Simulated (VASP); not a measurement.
# SnO2: geometry relaxation (part 4 of 5)

SnO2 (Pa-3, 12 atoms in the cell); Kohn-Sham DFT of a periodic cell, PBEsol, VASP PAW PBE potentials, recommended, no spin polarisation (VASP 6.6.1); cutoff 600 eV, 6×6×6 k-mesh, Gaussian smearing of 0.03 eV. The structure derives from a Materials Project entry.

Geometry of the input (Å; fractional positions):
```
5.1753  0.0000  0.0000
0.0000  5.1753  0.0000
0.0000  0.0000  5.1753
Sn 0.0000  0.5000  0.5000
Sn 0.5000  0.5000  0.0000
Sn 0.5000  0.0000  0.5000
Sn 0.0000  0.0000  0.0000
O  0.3389  0.1611  0.8389
O  0.1611  0.8389  0.3389
O  0.8389  0.3389  0.1611
O  0.6611  0.6611  0.6611
O  0.3389  0.3389  0.3389
O  0.1611  0.6611  0.8389
O  0.8389  0.1611  0.6611
O  0.6611  0.8389  0.1611
```

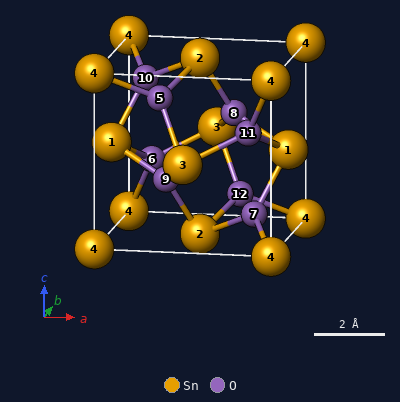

**Figure 1.** The structure as given in the input (ball-and-stick view of the cell of the calculation, seen slightly off an axis; atoms are numbered from 1 in the order of the input). An atom can appear more than once, as a periodic image.

## Parts of OUTCAR, continued
```
  FORCE on cell =-STRESS in cart. coord.  units (eV):
  Direction    XX          YY          ZZ          XY          YZ          ZX
  --------------------------------------------------------------------------------------
  -------------------------------------------------------------------------------------
  Total       32.0860477     32.0860477     32.0860477     -0.0000000      0.0000000     -0.0000000
  in kB      445.4316119    445.4316119    445.4316119     -0.0000000      0.0000000     -0.0000000
  external PRESSURE =       0.4316119 kB  Pullay stress =     445.0000000 kB

 VOLUME and BASIS-vectors are now :
 -----------------------------------------------------------------------------
  energy-cutoff  :      600.00
  volume of cell :      115.41
      direct lattice vectors                 reciprocal lattice vectors
     4.868725138 -0.000000000 -0.000000000     0.205392576  0.000000000  0.000000000
    -0.000000000  4.868725138  0.000000000     0.000000000  0.205392576  0.000000000
    -0.000000000 -0.000000000  4.868725138     0.000000000 -0.000000000  0.205392576

 POSITION                                       TOTAL-FORCE (eV/Angst)
 -----------------------------------------------------------------------------------
     -0.00000      2.43436      2.43436         0.000000     -0.000000      0.000000
      2.43436      2.43436     -0.00000         0.000000     -0.000000      0.000000
      2.43436     -0.00000      2.43436         0.000000     -0.000000      0.000000
      0.00000      0.00000      0.00000         0.000000     -0.000000      0.000000
      1.68262      0.75174      4.11698         0.006183     -0.006183      0.006183
      0.75174      4.11698      1.68262        -0.006183      0.006183      0.006183
      4.11698      1.68262      0.75174         0.006183      0.006183     -0.006183
      3.18611      3.18611      3.18611        -0.006183     -0.006183     -0.006183
      1.68262      1.68262      1.68262         0.006183      0.006183      0.006183
      0.75174      3.18611      4.11698        -0.006183     -0.006183      0.006183
      4.11698      0.75174      3.18611         0.006183     -0.006183     -0.006183
      3.18611      4.11698      0.75174        -0.006183      0.006183     -0.006183
 -----------------------------------------------------------------------------------
    total drift:                               -0.000000     -0.000000     -0.000000

  FREE ENERGIE OF THE ION-ELECTRON SYSTEM (eV)
  ---------------------------------------------------
  free  energy   TOTEN  =       -76.1727775853 eV

  energy  without entropy=      -76.1727775853  energy(sigma->0) =      -76.17277759

  enthalpy is  TOTEN    =       -44.1178204502 eV   P V=       32.0549571350

--------------------------------------- Ionic step       14  -------------------------------------------

 number of electron     103.9999969 magnetization

------------------------ aborting loop because EDIFF is reached ----------------------------------------

  FORCE on cell =-STRESS in cart. coord.  units (eV):
  Direction    XX          YY          ZZ          XY          YZ          ZX
  --------------------------------------------------------------------------------------
  -------------------------------------------------------------------------------------
  Total       32.0618045     32.0618045     32.0618045      0.0000000      0.0000000      0.0000000
  in kB      445.0677077    445.0677077    445.0677077      0.0000000      0.0000000      0.0000000
  external PRESSURE =       0.0677077 kB  Pullay stress =     445.0000000 kB

 VOLUME and BASIS-vectors are now :
 -----------------------------------------------------------------------------
  energy-cutoff  :      600.00
  volume of cell :      115.42
      direct lattice vectors                 reciprocal lattice vectors
     4.868824865 -0.000000000 -0.000000000     0.205388369  0.000000000  0.000000000
    -0.000000000  4.868824865  0.000000000     0.000000000  0.205388369  0.000000000
    -0.000000000 -0.000000000  4.868824865     0.000000000 -0.000000000  0.205388369

 POSITION                                       TOTAL-FORCE (eV/Angst)
 -----------------------------------------------------------------------------------
     -0.00000      2.43441      2.43441         0.000000      0.000000      0.000000
      2.43441      2.43441     -0.00000         0.000000      0.000000      0.000000
      2.43441     -0.00000      2.43441         0.000000      0.000000      0.000000
      0.00000      0.00000      0.00000         0.000000      0.000000      0.000000
      1.68266      0.75176      4.11707         0.006107     -0.006107      0.006107
      0.75176      4.11707      1.68266        -0.006107      0.006107      0.006107
      4.11707      1.68266      0.75176         0.006107      0.006107     -0.006107
      3.18617      3.18617      3.18617        -0.006107     -0.006107     -0.006107
      1.68266      1.68266      1.68266         0.006107      0.006107      0.006107
      0.75176      3.18617      4.11707        -0.006107     -0.006107      0.006107
      4.11707      0.75176      3.18617         0.006107     -0.006107     -0.006107
      3.18617      4.11707      0.75176        -0.006107      0.006107     -0.006107
 -----------------------------------------------------------------------------------
    total drift:                                0.000000      0.000000     -0.000000

  FREE ENERGIE OF THE ION-ELECTRON SYSTEM (eV)
  ---------------------------------------------------
  free  energy   TOTEN  =       -76.1747489766 eV

  energy  without entropy=      -76.1747489766  energy(sigma->0) =      -76.17474898

  enthalpy is  TOTEN    =       -44.1178220437 eV   P V=       32.0569269329

--------------------------------------- Ionic step       15  -------------------------------------------

 number of electron     103.9999969 magnetization

 Free energy of the ion-electron system (eV)
  ---------------------------------------------------
  ext. energy  EPLUGINS =         0.00000000
  ---------------------------------------------------
  free energy    TOTEN  =       -76.17305162 eV

  energy without entropy =      -76.17305162  energy(sigma->0) =      -76.17305162

 E-fermi :   9.1662     XC(G=0): -12.9289     alpha+bet :-17.7172

 val. band max:        8.9688789859   @ k =  -0.1667   0.3333   0.0000
 cond. band min:      11.4444208105   @ k =   0.0000   0.0000   0.0000
 fundamental gap:      2.4755418246
 Fermi energy:         9.1661874934

 k-point     1 :       0.0000    0.0000    0.0000
  band No.  band energies     occupation
      1     -12.2381      2.00000
      2     -12.2381      2.00000
      3     -12.2381      2.00000
      4     -11.4428      2.00000
      5     -10.8669      2.00000
      6     -10.8669      2.00000
      7     -10.8669      2.00000
      8     -10.7688      2.00000
      9     -10.7688      2.00000
     10     -10.6425      2.00000
     11     -10.6425      2.00000
     12     -10.6425      2.00000
     13     -10.5203      2.00000
     14     -10.5203      2.00000
     15     -10.5203      2.00000
     16     -10.3963      2.00000
     17     -10.3963      2.00000
     18     -10.3870      2.00000
     19     -10.3870      2.00000
     20     -10.3870      2.00000
     21     -10.2893      2.00000
     22      -8.8310      2.00000
     23      -8.8310      2.00000
     24      -8.8310      2.00000
     25      -7.5287      2.00000
     26      -6.0031      2.00000
     27      -6.0031      2.00000
     28      -6.0031      2.00000
     29       1.3477      2.00000
     30       1.3477      2.00000
     31       1.3477      2.00000
     32       2.7351      2.00000
     33       2.7351      2.00000
     34       2.7351      2.00000
     35       3.3110      2.00000
     36       3.3110      2.00000
     37       5.8108      2.00000
     38       5.8108      2.00000
     39       5.8108      2.00000
     40       6.3808      2.00000
     41       6.3808      2.00000
     42       6.3808      2.00000
     43       6.8884      2.00000
     44       7.7822      2.00000
     45       7.7822      2.00000
     46       7.7822      2.00000
     47       8.3099      2.00000
     48       8.3200      2.00000
     49       8.3200      2.00000
     50       8.8147      2.00000
     51       8.8147      2.00000
     52       8.8147      2.00000
     53      11.4444      0.00000
     54      16.6864      0.00000
     55      16.6864      0.00000
     56      16.6864      0.00000
     57      17.5831      0.00000
     58      17.5831      0.00000
     59      17.5831      0.00000
     60      18.4526      0.00000
     61      18.4526      0.00000
     62      18.4526      0.00000

 k-point     2 :       0.1667    0.0000    0.0000
  band No.  band energies     occupation
      1     -12.1896      2.00000
      2     -12.1834      2.00000
      3     -12.1778      2.00000
      4     -11.3513      2.00000
      5     -10.9552      2.00000
      6     -10.9475      2.00000
      7     -10.9287      2.00000
      8     -10.8551      2.00000
      9     -10.7671      2.00000
     10     -10.6500      2.00000
     11     -10.6300      2.00000
     12     -10.6292      2.00000
     13     -10.5713      2.00000
     14     -10.5444      2.00000
     15     -10.5288      2.00000
     16     -10.4320      2.00000
     17     -10.4026      2.00000
     18     -10.4012      2.00000
     19     -10.3985      2.00000
     20     -10.3908      2.00000
     21     -10.2877      2.00000
     22      -9.0551      2.00000
     23      -8.5939      2.00000
     24      -8.5440      2.00000
     25      -7.4548      2.00000
     26      -6.1353      2.00000
     27      -6.0920      2.00000
     28      -6.0464      2.00000
     29       1.0137      2.00000
     30       1.1148      2.00000
     31       1.5945      2.00000
     32       2.8557      2.00000
     33       2.8616      2.00000
     34       3.0636      2.00000
     35       3.2536      2.00000
     36       3.8432      2.00000
     37       5.5925      2.00000
     38       5.6323      2.00000
     39       5.9846      2.00000
     40       6.0230      2.00000
     41       6.4415      2.00000
     42       6.5795      2.00000
     43       6.7195      2.00000
     44       7.6828      2.00000
     45       7.7814      2.00000
     46       7.8752      2.00000
     47       7.9862      2.00000
     48       8.2410      2.00000
     49       8.3754      2.00000
     50       8.6878      2.00000
     51       8.7827      2.00000
     52       8.8410      2.00000
     53      12.0736      0.00000
     54      16.0370      0.00000
     55      16.2631      0.00000
     56      16.4506      0.00000
     57      17.7174      0.00000
     58      17.7810      0.00000
     59      18.2200      0.00000
     60      18.3511      0.00000
     61      18.5917      0.00000
     62      18.8395      0.00000

 k-point     3 :       0.3333    0.0000    0.0000
  band No.  band energies     occupation
      1     -12.0628      2.00000
      2     -12.0467      2.00000
      3     -12.0005      2.00000
      4     -11.3772      2.00000
      5     -11.1848      2.00000
      6     -11.1699      2.00000
      7     -10.9925      2.00000
      8     -10.8273      2.00000
      9     -10.7634      2.00000
     10     -10.6577      2.00000
     11     -10.6000      2.00000
     12     -10.5970      2.00000
     13     -10.5829      2.00000
     14     -10.5711      2.00000
     15     -10.5598      2.00000
     16     -10.4816      2.00000
     17     -10.4333      2.00000
     18     -10.4271      2.00000
     19     -10.4127      2.00000
     20     -10.4011      2.00000
     21     -10.2499      2.00000
     22      -9.5673      2.00000
     23      -8.0832      2.00000
     24      -7.9118      2.00000
     25      -7.3685      2.00000
     26      -6.5517      2.00000
     27      -6.2735      2.00000
     28      -6.1653      2.00000
     29       0.6033      2.00000
     30       0.7192      2.00000
     31       2.3331      2.00000
     32       3.0288      2.00000
     33       3.1698      2.00000
     34       3.1818      2.00000
     35       3.7996      2.00000
     36       4.6579      2.00000
     37       5.0432      2.00000
     38       5.1693      2.00000
     39       5.2862      2.00000
     40       6.3779      2.00000
     41       6.5412      2.00000
     42       6.6858      2.00000
     43       6.8326      2.00000
     44       6.9623      2.00000
     45       7.6206      2.00000
     46       7.7585      2.00000
     47       8.0435      2.00000
     48       8.2372      2.00000
     49       8.3007      2.00000
     50       8.6160      2.00000
     51       8.7676      2.00000
     52       8.8841      2.00000
     53      13.2652      0.00000
     54      15.3854      0.00000
     55      15.4617      0.00000
     56      15.8580      0.00000
     57      17.8010      0.00000
     58      17.8370      0.00000
     59      18.3449      0.00000
     60      18.9991      0.00000
     61      19.0063      0.00000
     62      19.4143      0.00000

 k-point     4 :       0.5000    0.0000    0.0000
  band No.  band energies     occupation
      1     -11.9596      2.00000
      2     -11.9596      2.00000
      3     -11.7184      2.00000
      4     -11.7184      2.00000
      5     -11.3214      2.00000
      6     -11.3214      2.00000
      7     -10.8107      2.00000
      8     -10.8107      2.00000
      9     -10.6784      2.00000
     10     -10.6784      2.00000
     11     -10.6311      2.00000
     12     -10.6311      2.00000
     13     -10.5627      2.00000
     14     -10.5627      2.00000
     15     -10.5371      2.00000
     16     -10.5371      2.00000
     17     -10.4501      2.00000
     18     -10.4501      2.00000
     19     -10.4130      2.00000
     20     -10.4130      2.00000
     21     -10.0494      2.00000
     22     -10.0494      2.00000
     23      -7.5824      2.00000
     24      -7.5824      2.00000
     25      -7.1924      2.00000
     26      -7.1924      2.00000
     27      -6.2986      2.00000
     28      -6.2986      2.00000
     29       0.4999      2.00000
     30       0.4999      2.00000
     31       3.1197      2.00000
     32       3.1197      2.00000
     33       3.2266      2.00000
     34       3.2266      2.00000
     35       4.2096      2.00000
     36       4.2096      2.00000
     37       5.0330      2.00000
     38       5.0330      2.00000
     39       5.4692      2.00000
     40       5.4692      2.00000
     41       6.8581      2.00000
     42       6.8581      2.00000
     43       7.1400      2.00000
     44       7.1400      2.00000
     45       7.2919      2.00000
     46       7.2919      2.00000
     47       8.1895      2.00000
     48       8.1895      2.00000
     49       8.3832      2.00000
     50       8.3832      2.00000
     51       8.8736      2.00000
     52       8.8736      2.00000
     53      14.4527      0.00000
     54      14.4527      0.00000
     55      15.3438      0.00000
     56      15.3438      0.00000
     57      17.8107      0.00000
     58      17.8107      0.00000
     59      18.6760      0.00000
     60      18.6760      0.00000
     61      19.6017      0.00000
     62      19.6017      0.00000

 k-point     5 :       0.1667    0.1667    0.0000
  band No.  band energies     occupation
      1     -12.1772      2.00000
      2     -12.1295      2.00000
      3     -12.0906      2.00000
      4     -11.2720      2.00000
      5     -11.0927      2.00000
      6     -11.0712      2.00000
      7     -10.9290      2.00000
      8     -10.8782      2.00000
      9     -10.7817      2.00000
     10     -10.6450      2.00000
     11     -10.6300      2.00000
     12     -10.6175      2.00000
     13     -10.5782      2.00000
     14     -10.5573      2.00000
     15     -10.5499      2.00000
     16     -10.4352      2.00000
     17     -10.4204      2.00000
     18     -10.4148      2.00000
     19     -10.4054      2.00000
     20     -10.3981      2.00000
     21     -10.2788      2.00000
     22      -8.8358      2.00000
     23      -8.7965      2.00000
     24      -8.3393      2.00000
     25      -7.3937      2.00000
     26      -6.3091      2.00000
     27      -6.1593      2.00000
     28      -6.0588      2.00000
     29       0.9024      2.00000
     30       1.3153      2.00000
     31       1.3519      2.00000
     32       2.8685      2.00000
     33       3.0250      2.00000
     34       3.2810      2.00000
     35       3.4992      2.00000
     36       4.0397      2.00000
     37       5.1075      2.00000
     38       5.5809      2.00000
     39       6.0889      2.00000
     40       6.3508      2.00000
     41       6.3518      2.00000
     42       6.4159      2.00000
     43       7.0219      2.00000
     44       7.3855      2.00000
     45       7.7183      2.00000
     46       7.7690      2.00000
     47       7.8700      2.00000
     48       8.1051      2.00000
     49       8.2520      2.00000
     50       8.7022      2.00000
     51       8.7875      2.00000
     52       8.9140      2.00000
     53      12.5586      0.00000
     54      15.8913      0.00000
     55      15.9400      0.00000
     56      16.1877      0.00000
     57      17.5398      0.00000
     58      18.1776      0.00000
     59      18.1959      0.00000
     60      18.6514      0.00000
     61      18.6939      0.00000
     62      19.0387      0.00000

 [... the levels of 18 k-points are left out ...]
```

Cost: the PBEsol cell relaxation behind this (12 atoms in its input) took 9.4 min on 4 MPI ranks of Intel Xeon Platinum 8488C (Sapphire Rapids). The command was `mpirun -np 4 vasp_std > vasp.out`. The host was shared with other jobs.
